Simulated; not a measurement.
Geometry relaxation, with input and output: C₂₄S (part 1 of 4)

System: C₂₄S (slab, 25 atoms in the cell).
Method: DFT PBE+D3(BJ), scalar-relativistic, plane waves, PAW, spin-polarised.

The structure derives from an entry of the Crystallography Open Database. The input holds or restrains some coordinates. It belongs to a series of runs on one base structure; here: S at the far end of a hop.

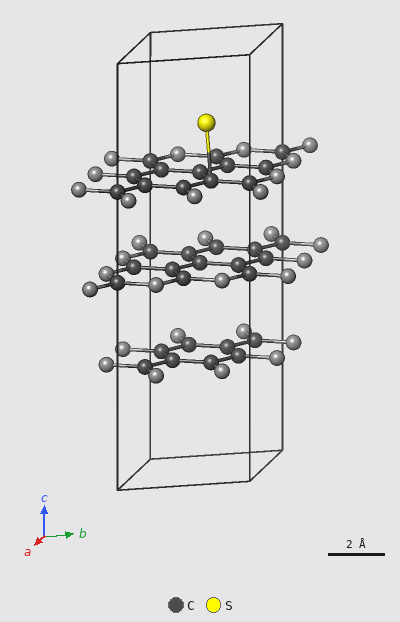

Fig. 1: The starting structure (ball-and-stick view of the cell of the calculation, with the vacuum cut short, seen slightly off an axis; neighbours outside the cell are drawn fainter). An atom can appear more than once, as a periodic image.

## Input file
```yaml
crystal:
  lattice:
    - [4.9300990166, 0.0, 0.0]
    - [-2.4650495083, 4.2695909915, 0.0]
    - [0.0, 0.0, 25.6987123416]
  atoms:
    - { symbol: C, position: [0.8333333333, 0.6666666667, 0.3307558716] }
    - { symbol: C, position: [0.8333333333, 0.1666666667, 0.3307558716] }
    - { symbol: C, position: [0.3333333333, 0.6666666667, 0.3307558716] }
    - { symbol: C, position: [0.3333333333, 0.1666666667, 0.3307558716] }
    - { symbol: C, position: [0.6666666667, 0.3333333333, 0.3308185209] }
    - { symbol: C, position: [0.6666666667, 0.8333333333, 0.3308185209] }
    - { symbol: C, position: [0.1666666667, 0.3333333333, 0.3308185209] }
    - { symbol: C, position: [0.1666666667, 0.8333333333, 0.3308185209] }
    - { symbol: C, position: [0.1666666667, 0.8333333333, 0.4610562199] }
    - { symbol: C, position: [0.1666666667, 0.3333333333, 0.4610562199] }
    - { symbol: C, position: [0.6666666667, 0.8333333333, 0.4610562199] }
    - { symbol: C, position: [0.6666666667, 0.3333333333, 0.4610562199] }
    - { symbol: C, position: [0.0, 0.5, 0.4611188691] }
    - { symbol: C, position: [0.0, 0.0, 0.4611188691] }
    - { symbol: C, position: [0.5, 0.5, 0.4611188691] }
    - { symbol: C, position: [0.5, 0.0, 0.4611188691] }
    - { symbol: C, position: [0.5, 0.0, 0.5913565682] }
    - { symbol: C, position: [0.5, 0.5, 0.5913565682] }
    - { symbol: C, position: [0.0, 0.0, 0.5913565682] }
    - { symbol: C, position: [0.0, 0.5, 0.5913565682] }
    - { symbol: C, position: [0.3333333333, 0.6666666667, 0.5914192174] }
    - { symbol: C, position: [0.3333333333, 0.1666666667, 0.5914192174] }
    - { symbol: C, position: [0.8333333333, 0.6666666667, 0.5914192174] }
    - { symbol: C, position: [0.8333333333, 0.1666666667, 0.5914192174] }
    - { symbol: S, position: [0.7223295435, 0.6039843885, 0.67057765], spin: 2.0 }
basis:
  ecutwfc: 420
kpoints:
  mp_grid: { grid: [6, 6, 1] }
hamiltonian:
  xc: pbe
  dispersion: d3bj
scf:
  occupations: { method: gaussian, width: 0.05 }
output:
  forces: true
  eigenvalues: true
  populations: true
  write_density: true
  write_potential: true
  elf: true
  volumetric_format: npy
magnetization:
  spin_polarized: true
relax:
  adjacent_minimum: "off"
  f_tol: 0.02
  max_steps: 70
  constraints: [{ sites: [0, 1, 2, 3, 4, 5, 6, 7] }]
efield:
  axis: 3
  dipole_correction: true
  ramp_width: 0.04
```

Hardware: 4 threads of Intel Xeon (Granite Rapids), 32 GiB of memory available, shared host.

Command:
```bash
dft run input.yaml --threads 4 --pin off --max-ram 10240MiB --backend cpu --events-out ev --progress --plain --runs-dir out
```

## Output
```
Engine: dft, x86_64-unknown-linux-gnu
Pseudopotentials: kind: paw
Pseudopotential: C, paw, valence charge 4, recommended cutoff 420 eV (normal), C.paw
Pseudopotential: S, paw, valence charge 6, recommended cutoff 420 eV (normal), S.paw
Functional definition: PBE
  parameter kappa = 0.804
  parameter beta = 0.06672455060314922
  exchange = pbe_x(kappa = kappa, mu = beta*pi^2/3)
  correlation = pbe_c(beta = beta)
Crystal: 25 atoms, lattice volume = 540.945 Å³
Basis set: ecut = 420 eV, 10543 PW (Γ), exchange–correlation on 72×72×360 points (8 copies of the dense FFT grid, shifted against one another)
Bands: 77, of which v1, the nominal top of the filled ones, is band 51 counted from 1 (50 counted from 0)
Symmetry: 1 space group operations
k-points: 20 of 36 (time reversal used)
Non-local potential: C, projectors of the file, l = 0: 2, l = 1: 2, l = 2: 1
Non-local potential: S, projectors of the file, l = 0: 2, l = 1: 2, l = 2: 2
PAW form: soft (Blöchl's): semilocal exchange-correlation on the pseudo side does not see the compensation charge
PAW one-centre angular grid: C, 110 points (default); XC on 64 Gauss nodes
PAW one-centre angular grid: S, 110 points (default); XC on 64 Gauss nodes
Starting moments: Σ|m| = 2 μB on 1 of 25 sites
Initial wavefunctions: pseudopotential atomic-orbital guess
Functional: x = pbe(κ = 0.804, μ = 0.2195149727645171), c = pbe(β = 0.06672455060314922)
SCF iter   1: F=—  HF=-6937.720694 eV  |F-HF|=—  |Δ(HF+E_count)|=         —  Δρ=4.30e-2 (↑4.30e-2 ↓4.14e-2)  dr2=5.08e1  dr2_m=1.11e-1  M=1.460 μB ∫|m|=1.678 μB  β_m=0.30  ethr=3.10e-3  p=-0.000 e·Å  D=-2.11e-8 V/Å  ΔV_dip=0.00 eV  dr2_dipole=4.03e0  V_vac-E_F(+/−)=7.12/7.12 eV  ⟨swp⟩=9.5  Hψ=17403  notcnv=0  defer=297
efield: sawtooth ramp at fractional position 0.9807 (placed from the atoms, in the widest stretch of the axis that holds none; the zero of the levels goes with the place), width 0.0400; the density the first Hamiltonian is built on has a dipole p = -0.000 e·Å; the dipole correction subtracts the counter field D = -2.11e-8 V/Å, which shifts the + side's vacuum level by +0.00 eV against the − side's; the planar-averaged density in the ramp window peaks in size at 2.4e-7 e/Å³
preconditioner: auto → LDOS  [metal: Δε(μ)=0.004 eV  Ē_g=15.833 eV  σ=0.050 eV  W_gap=0.05  n_scr=82 (ndim 8)  ℏωp=16.1 eV  f_vac=0.544  D(μ)=7.45/eV (n_scr^D=42)]
spin=Collinear: LDOS preconditioning applied to the charge; magnetization (m = ρ↑ − ρ↓) channel mixes plain (no charge-response kernel on spin).
SCF iter   2: F=—  HF=-6929.988496 eV  |F-HF|=—  |Δ(HF+E_count)|=    7.73e0  Δρ=2.90e-2 (↑2.90e-2 ↓2.73e-2)  dr2=1.89e1  dr2_m=1.40e-1  M=0.975 μB ∫|m|=1.195 μB  β_m=0.30  ethr=3.10e-3  p=-0.025 e·Å  D=-8.49e-3 V/Å  ΔV_dip=0.22 eV  dr2_dipole=8.88e-1  V_vac-E_F(+/−)=6.38/6.16 eV  ⟨swp⟩=2.5  Hψ=5883  notcnv=0  defer=723  κ⁻¹=1.0e0(r=1)
SCF iter   3: F=—  HF=-6924.613872 eV  |F-HF|=—  |Δ(HF+E_count)|=    5.37e0  Δρ=1.18e-2 (↑1.07e-2 ↓1.18e-2)  dr2=2.01e0  dr2_m=2.59e-1  M=0.323 μB ∫|m|=0.604 μB  β_m=0.30  ethr=3.10e-3  p=-0.132 e·Å  D=-4.40e-2 V/Å  ΔV_dip=1.13 eV  dr2_dipole=1.69e-1  V_vac-E_F(+/−)=5.74/4.61 eV  ⟨swp⟩=3.2  Hψ=6084  notcnv=0  defer=750  κ⁻¹=4.1e-2(r=2)
SCF iter   4: F=—  HF=-6924.495832 eV  |F-HF|=—  |Δ(HF+E_count)|=   1.18e-1  Δρ=9.32e-3 (↑6.41e-3 ↓9.32e-3)  dr2=7.72e-1  dr2_m=1.97e-1  M=0.106 μB ∫|m|=0.422 μB  β_m=0.30  ethr=1.97e-3  p=-0.082 e·Å  D=-2.74e-2 V/Å  ΔV_dip=0.70 eV  dr2_dipole=1.65e-1  V_vac-E_F(+/−)=5.53/4.83 eV  ⟨swp⟩=3.2  Hψ=5449  notcnv=0  defer=787  κ⁻¹=2.1e-2(r=3)
SCF iter   5: F=—  HF=-6924.611834 eV  |F-HF|=—  |Δ(HF+E_count)|=   1.16e-1  Δρ=6.67e-3 (↑3.74e-3 ↓6.67e-3)  dr2=5.17e-1  dr2_m=1.13e-1  M=0.110 μB ∫|m|=0.355 μB  β_m=0.30  ethr=7.57e-4  p=-0.126 e·Å  D=-4.23e-2 V/Å  ΔV_dip=1.09 eV  dr2_dipole=1.46e-1  V_vac-E_F(+/−)=5.50/4.41 eV  ⟨swp⟩=2.1  Hψ=3614  notcnv=0  defer=792  κ⁻¹=5.1e-3(r=4)
SCF iter   6: F=—  HF=-6924.673593 eV  |F-HF|=—  |Δ(HF+E_count)|=   6.18e-2  Δρ=5.00e-3 (↑2.73e-3 ↓5.00e-3)  dr2=3.38e-1  dr2_m=6.37e-2  M=0.094 μB ∫|m|=0.298 μB  β_m=0.30  ethr=5.07e-4  p=-0.131 e·Å  D=-4.40e-2 V/Å  ΔV_dip=1.13 eV  dr2_dipole=1.09e-1  V_vac-E_F(+/−)=5.49/4.36 eV  ⟨swp⟩=1.1  Hψ=2884  notcnv=0  defer=793  κ⁻¹=2.6e-4(r=5)
SCF iter   7: F=—  HF=-6924.686117 eV  |F-HF|=—  |Δ(HF+E_count)|=   1.25e-2  Δρ=3.36e-3 (↑2.60e-3 ↓3.36e-3)  dr2=4.37e-2  dr2_m=3.89e-2  M=0.034 μB ∫|m|=0.252 μB  β_m=0.30  ethr=3.31e-4  p=-0.150 e·Å  D=-5.03e-2 V/Å  ΔV_dip=1.29 eV  dr2_dipole=8.98e-3  V_vac-E_F(+/−)=5.56/4.27 eV  ⟨swp⟩=2.1  Hψ=2548  notcnv=0  defer=796  κ⁻¹=6.1e-5(r=6)
SCF iter   8: F=—  HF=-6924.705853 eV  |F-HF|=—  |Δ(HF+E_count)|=   1.97e-2  Δρ=2.15e-3 (↑1.97e-3 ↓2.15e-3)  dr2=3.15e-3  dr2_m=2.04e-2  M=0.045 μB ∫|m|=0.211 μB  β_m=0.35  ethr=4.28e-5  p=-0.153 e·Å  D=-5.11e-2 V/Å  ΔV_dip=1.31 eV  dr2_dipole=3.04e-4  V_vac-E_F(+/−)=5.57/4.26 eV  ⟨swp⟩=2.0  Hψ=4503  notcnv=0  defer=790
Mixer restart at iter 8: flushing history
spin-set hold released at iteration 8 (site moments contracting): the magnetisation degrees of freedom join the quasi-Newton model from the next iteration; the mixer history was flushed
SCF iter   9: F=—  HF=-6924.718559 eV  |F-HF|=—  |Δ(HF+E_count)|=   1.27e-2  Δρ=1.72e-3 (↑1.46e-3 ↓1.72e-3)  dr2=8.40e-3  dr2_m=1.21e-2  M=0.031 μB ∫|m|=0.169 μB  β_m=0.65  ethr=3.09e-6  p=-0.152 e·Å  D=-5.08e-2 V/Å  ΔV_dip=1.31 eV  dr2_dipole=3.66e-3  V_vac-E_F(+/−)=5.58/4.27 eV  ⟨swp⟩=2.0  Hψ=3972  notcnv=0  defer=790
density mixer auto → msr1: a metal under ldos (density of states about μ 0.35 of a free-electron gas's, 82 screened modes)
SCF iter  10: F=—  HF=-6924.730440 eV  |F-HF|=—  |Δ(HF+E_count)|=   1.19e-2  Δρ=1.01e-3 (↑7.77e-4 ↓1.01e-3)  dr2=1.11e-2  dr2_m=3.78e-3  M=0.019 μB ∫|m|=0.110 μB  β_m=0.82  ethr=3.09e-6  p=-0.152 e·Å  D=-5.08e-2 V/Å  ΔV_dip=1.31 eV  dr2_dipole=5.32e-3  V_vac-E_F(+/−)=5.59/4.29 eV  ⟨swp⟩=2.4  Hψ=3828  notcnv=0  defer=790
SCF iter  11: F=—  HF=-6924.735095 eV  |F-HF|=—  |Δ(HF+E_count)|=   4.65e-3  Δρ=3.59e-4 (↑2.19e-4 ↓3.59e-4)  dr2=7.08e-3  dr2_m=1.21e-4  M=0.012 μB ∫|m|=0.039 μB  β_m=0.69  ethr=3.09e-6  p=-0.155 e·Å  D=-5.19e-2 V/Å  ΔV_dip=1.33 eV  dr2_dipole=3.23e-3  V_vac-E_F(+/−)=5.62/4.29 eV  ⟨swp⟩=2.8  Hψ=4385  notcnv=0  defer=790
SCF iter  12: F=—  HF=-6924.734708 eV  |F-HF|=—  |Δ(HF+E_count)|=   3.86e-4  Δρ=1.51e-4 (↑1.00e-4 ↓1.51e-4)  dr2=1.74e-3  dr2_m=5.00e-5  M=0.013 μB ∫|m|=0.034 μB  β_m=0.68  ethr=3.09e-6  p=-0.158 e·Å  D=-5.28e-2 V/Å  ΔV_dip=1.36 eV  dr2_dipole=8.16e-4  V_vac-E_F(+/−)=5.64/4.29 eV  ⟨swp⟩=2.0  Hψ=3819  notcnv=0  defer=792
SCF iter  13: F=—  HF=-6924.734674 eV  |F-HF|=—  |Δ(HF+E_count)|=   3.41e-5  Δρ=6.42e-5 (↑4.93e-5 ↓6.42e-5)  dr2=4.42e-5  dr2_m=1.13e-5  M=0.012 μB ∫|m|=0.026 μB  β_m=0.69  ethr=1.70e-6  p=-0.159 e·Å  D=-5.34e-2 V/Å  ΔV_dip=1.37 eV  dr2_dipole=1.44e-5  V_vac-E_F(+/−)=5.65/4.28 eV  ⟨swp⟩=1.3  Hψ=2300  notcnv=0  defer=792
SCF iter  14: F=—  HF=-6924.734698 eV  |F-HF|=—  |Δ(HF+E_count)|=   2.35e-5  Δρ=3.83e-5 (↑3.83e-5 ↓2.58e-5)  dr2=1.35e-5  dr2_m=4.22e-6  M=0.009 μB ∫|m|=0.021 μB  β_m=0.75  ethr=4.34e-8  p=-0.160 e·Å  D=-5.35e-2 V/Å  ΔV_dip=1.38 eV  dr2_dipole=2.89e-6  V_vac-E_F(+/−)=5.66/4.28 eV  ⟨swp⟩=2.0  Hψ=4333  notcnv=0  defer=792
SCF iter  15: F=—  HF=-6924.734707 eV  |F-HF|=—  |Δ(HF+E_count)|=   9.50e-6  Δρ=2.51e-5 (↑2.51e-5 ↓1.92e-5)  dr2=2.27e-6  dr2_m=2.15e-6  M=0.007 μB ∫|m|=0.016 μB  β_m=0.87  ethr=9.80e-9  p=-0.160 e·Å  D=-5.36e-2 V/Å  ΔV_dip=1.38 eV  dr2_dipole=5.74e-7  V_vac-E_F(+/−)=5.66/4.28 eV  ⟨swp⟩=39.8  Hψ=45394  notcnv=0
SCF iter  16: F=—  HF=-6924.734714 eV  |F-HF|=—  |Δ(HF+E_count)|=   6.54e-6  Δρ=1.50e-5 (↑1.50e-5 ↓1.49e-5)  dr2=3.22e-6  dr2_m=8.52e-7  M=0.004 μB ∫|m|=0.011 μB  β_m=0.89  ethr=2.22e-9  p=-0.160 e·Å  D=-5.36e-2 V/Å  ΔV_dip=1.38 eV  dr2_dipole=7.67e-7  V_vac-E_F(+/−)=5.66/4.28 eV  ⟨swp⟩=15.9  Hψ=27442  notcnv=0
SCF iter  17: F=—  HF=-6924.734717 eV  |F-HF|=—  |Δ(HF+E_count)|=   3.52e-6  Δρ=8.03e-6 (↑8.03e-6 ↓7.33e-6)  dr2=2.22e-6  dr2_m=1.63e-7  M=0.001 μB ∫|m|=0.005 μB  β_m=0.82  ethr=2.22e-9  p=-0.160 e·Å  D=-5.36e-2 V/Å  ΔV_dip=1.38 eV  dr2_dipole=7.35e-7  V_vac-E_F(+/−)=5.66/4.28 eV  ⟨swp⟩=15.2  Hψ=27105  notcnv=0
SCF iter  18: F=—  HF=-6924.734718 eV  |F-HF|=—  |Δ(HF+E_count)|=   4.28e-7  Δρ=5.25e-6 (↑5.25e-6 ↓3.70e-6)  dr2=2.56e-7  dr2_m=6.71e-8  M=0.000 μB ∫|m|=0.003 μB  β_m=0.76  ethr=2.18e-9  p=-0.160 e·Å  D=-5.36e-2 V/Å  ΔV_dip=1.38 eV  dr2_dipole=2.65e-8  V_vac-E_F(+/−)=5.66/4.28 eV  ⟨swp⟩=15.6  Hψ=25422  notcnv=0
SCF iter  19: F=—  HF=-6924.734718 eV  |F-HF|=—  |Δ(HF+E_count)|=   1.29e-7  Δρ=3.23e-6 (↑2.20e-6 ↓3.23e-6)  dr2=2.03e-8  dr2_m=3.37e-8  M=0.000 μB ∫|m|=0.002 μB  β_m=0.87  ethr=2.51e-10  p=-0.160 e·Å  D=-5.36e-2 V/Å  ΔV_dip=1.38 eV  dr2_dipole=9.56e-10  V_vac-E_F(+/−)=5.66/4.28 eV  ⟨swp⟩=14.8  Hψ=22854  notcnv=0
SCF iter  20: F=-6924.734718 eV  HF=-6924.734718 eV  |F-HF|=2.00e-9  |Δ(HF+E_count)|=   1.24e-7  Δρ=1.85e-6 (↑1.85e-6 ↓1.33e-6)  dr2=2.51e-8  dr2_m=8.97e-9  M=0.000 μB ∫|m|=0.001 μB  ethr=1.99e-11  p=-0.160 e·Å  D=-5.36e-2 V/Å  ΔV_dip=1.38 eV  dr2_dipole=7.96e-10  V_vac-E_F(+/−)=5.66/4.28 eV  ⟨swp⟩=14.1  Hψ=22507  notcnv=0
WARN: the starting moments were not kept: the SCF closed with an absolute magnetisation of 1.1e-3 μB, where they sum to 2 μB in size (1 site). That is at most 0.1 of that sum. Measured as dr2_m measures the in/out step, that magnetisation stands 5.6e-8 eV from none, at or under the dr2_threshold of 1.0e-5 eV: it is no larger than a step whose dr2_m would equal this threshold. The system may hold no moment; this SCF shows only that its start led to no more than that. To try another start: raise the starting moments (crystal.atoms[].spin, magnetization.per_species, magnetization.initial_magnetization, or on a non-collinear deck that types none of these the spinor_matrix: blocks that start its atoms; where the total moment is fixed, keep their sum and leave initial_magnetization as it is; typed ones take the place of any that the run laid by itself, positive ones on a crystal's lanthanoids without a Hubbard term where scf.initial_density.shell_occupations: [] is typed) or, if the notice of its spin-set hold's release reads "site moments contracting" or "site moments show no strong build", lengthen the hold (scf.mixing.spin_hold: { on: { confirm: 4 } }). Each may lead to a state that holds a moment. A second SCF, from the converged charge density, with the starting moments and any scf.initial_density.shell_occupations laid on it anew, would have followed, and was not run: the deck does not ask for one (magnetization.retry_lost_moments is false, the default). To let it run, set magnetization.retry_lost_moments: true and run the deck again, where that key's refused combinations let it; where memory then withholds it, that run's warning says so.
SCF 1 converged in 20 iterations: F = -6924.734718 eV  dr2 = 2.51e-8
  greatest PAW one-centre occupation: 0.880 electrons in one spin orbital (limit 2), on the S atom at site 24 (counted from 0), in its partial waves of l = 0
relax step   1: F+E_penalty+E_count = -6924.73471805 eV  Δ(F+E_penalty+E_count) = +0.000e0 eV  max|allowed force component| = 1.950e0 eV/Å  Δτ_max = 0.0000 Å  (20 SCF iters, dr2 threshold 1.00e-5 eV, accepted)
Initial density: handed on by an earlier stage of this run
Starting moments: Σ|m| = 2 μB on 1 of 25 sites; this step starts from the density that it was given
Initial wavefunctions: those handed on with the density
iter 1 solved again at ethr=2.71e-4 eV; its pass at ethr=3.10e-3 eV (dr2=2.76e-1 eV) is discarded
```

Run time: the PBE+D3(BJ) relaxation behind this (25 atoms in its input) took 7.2 min of wall time on 4 threads of Intel Xeon 6975P-C (Granite Rapids). The machine was shared, and the program was a development build.
